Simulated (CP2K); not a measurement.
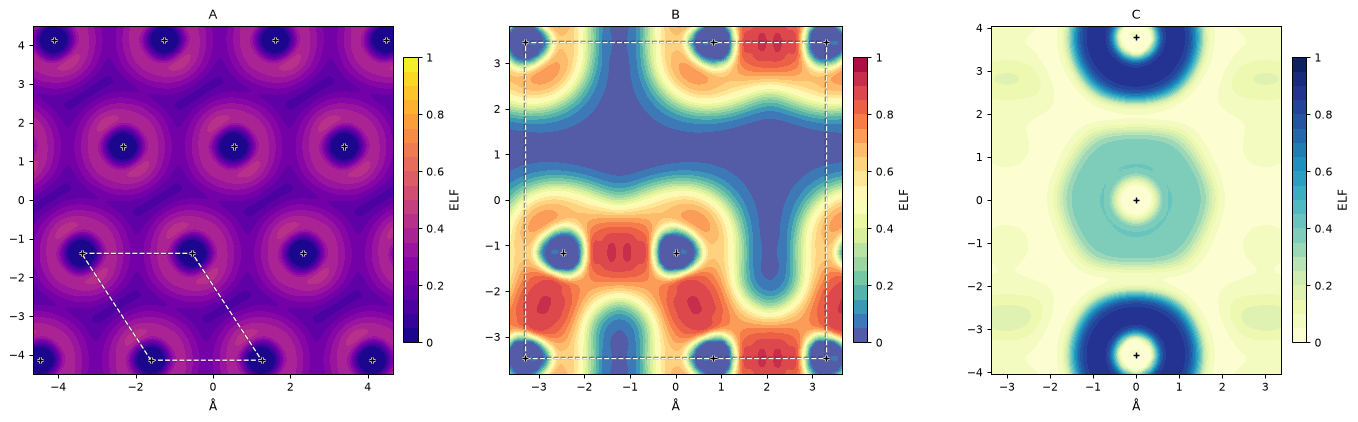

The ELF of 3 systems, each on a plane through atoms (crosses mark nuclei in the plane).

Theory: Kohn-Sham DFT of a periodic cell, PBE, GTH-PBE with UZH-TZVP basis (CP2K).

System 1: CsAu, the (100) plane of the standardised cell. Space group Cm; changed on purpose from its base cell (atoms moved at random by about 0.05 A).

```
Au Cs
1.0
    -4.25800    4.25800    0.00000
     4.25800    0.00000    4.25800
     4.25800    4.25800   -4.25800
Au Cs
3 3
Direct
  0.66667 0.33333 0.32991
  0.00000 0.00000 0.99657
  0.33333 0.66667 0.66324
  0.33225 0.66482 0.17511
  0.66558 0.33149 0.84177
  0.99892 0.99816 0.50844
```

System 2: Ge, the (110) plane of the conventional cell. Space group P6₃/mmc; a structure from a database of computed crystals, not necessarily the ambient phase; computed pressure about 3 GPa in this cell.

System 3: Au, the (11̄0) plane of the conventional cell. Space group P-1; a structure from a database of computed crystals, not necessarily the ambient phase; changed on purpose from its base cell (cell strained at random at fixed volume); computed pressure about 3 GPa in this cell.

```xyz
1
Lattice="-0.9116 2.6571 0.0000 2.8541 0.0000 0.0000 -0.9049 -1.2658 -2.4008" Properties=species:S:1:pos:R:3 pbc="T T T"
Au    0.0000    0.0000    0.0000
```

Question: Which map belongs to which system?

Answer: Panel A is system 3, Au: the plane holds Au. Au–Au (2.86 Å): the ELF is about 0.20 at the midpoint; no localised pair shows between them. Panel B is system 2, Ge: the plane holds Ge. Ge–Ge (2.45 Å): the ELF peaks at about 0.90 between the atoms, as expected for localised, covalent bonding. Panel C is system 1, CsAu: the plane holds Au and Cs. Cs–Au (3.60 Å): the ELF is about 0.05 at the midpoint: no shared electron pair shows on this line.

Run times: 3 timed runs behind this (PBE single point) took 21 s to 3.3 min of wall time each, on one thread of Arm Neoverse V1 or Arm Neoverse V2. Launch command of the longest: `OMP_NUM_THREADS=1 cp2k.psmp -i au_scf.inp -o au_scf.out`. The hosts were shared with other jobs.
